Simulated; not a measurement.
## Electronic structure of Si4O (slab) in real space

```
Si O
1.0
     3.83334    0.00000    0.00000
     0.00000    3.83334    0.00000
     0.00000    0.00000   21.20348
Si O
4 1
Direct
  0.00000 0.50000 0.18865
  0.00000 0.00000 0.25257
  0.50000 0.00000 0.31919
  0.50000 0.50000 0.38218
  0.62500 0.87500 0.48593
```

A point of a scan over the structure, not its minimum; not relaxed (largest force 1.9 eV/Å); PAW files of the earlier set (soft_1); spin-polarised.

All numbers below come from DFT PBE+D3(BJ), scalar-relativistic, plane waves, PAW.

Core electrons are frozen (PAW), and the valence fields are smoothed inside the atomic spheres.

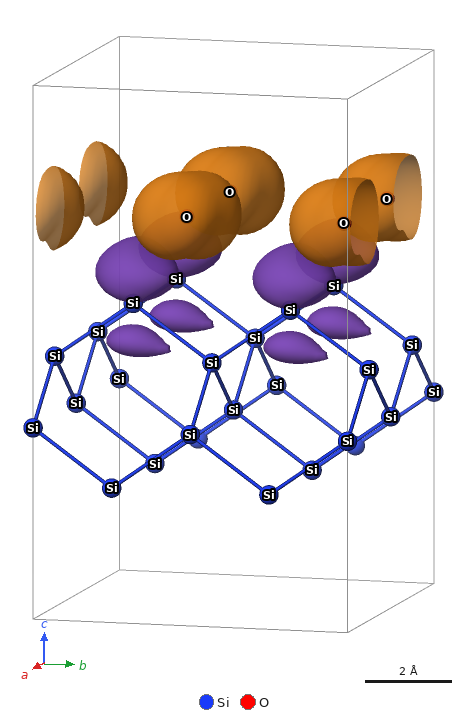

Figure 1. Isosurfaces of the magnetisation density (up minus down) at +0.015 (orange) and −0.015 e/Å³ (purple), seen slightly off an axis. Sticks mark near contacts.

Q: Which atoms carry the moments, and with what signs?

A: The largest spin moments sit on O: +1.3 μB in one cell of 5 atoms, with smaller moments on other sites: Si (up to −0.06 μB): a single local moment. The cell of the calculation (5 atoms) carries 1.2 μB of net spin moment.

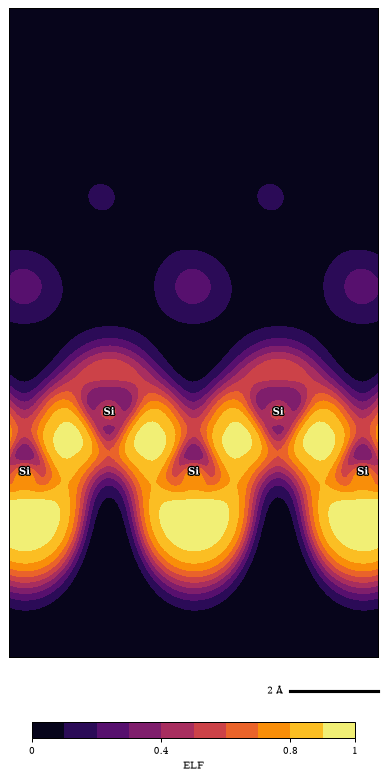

Figure 2. Electron localisation function on the (100) plane of the calculation cell, a cut from vacuum to vacuum.

Q: Read the bonding off the picture.

A:
- The section cuts through Si sites.
- Si–Si (2.35 Å): the ELF peaks at about 0.95 between the atoms.
- The ELF also peaks beside Si, away from the bonds: non-bonding electrons, paired or unpaired.

Q: Does the calculation give a band gap?

A: It is gapless in this calculation (a metal or semimetal).

Cost: the PBE+D3(BJ) single point behind this (5 atoms in its input) took 2.2 min on one thread of Arm Neoverse N1, with a peak memory of 0.55 GiB. Command: `dft run input.yaml --threads 1 --pin off --max-ram 3072MiB --backend cpu --events-out ev --progress --plain --runs-dir out`. The host was shared with other jobs. The program was a development build.
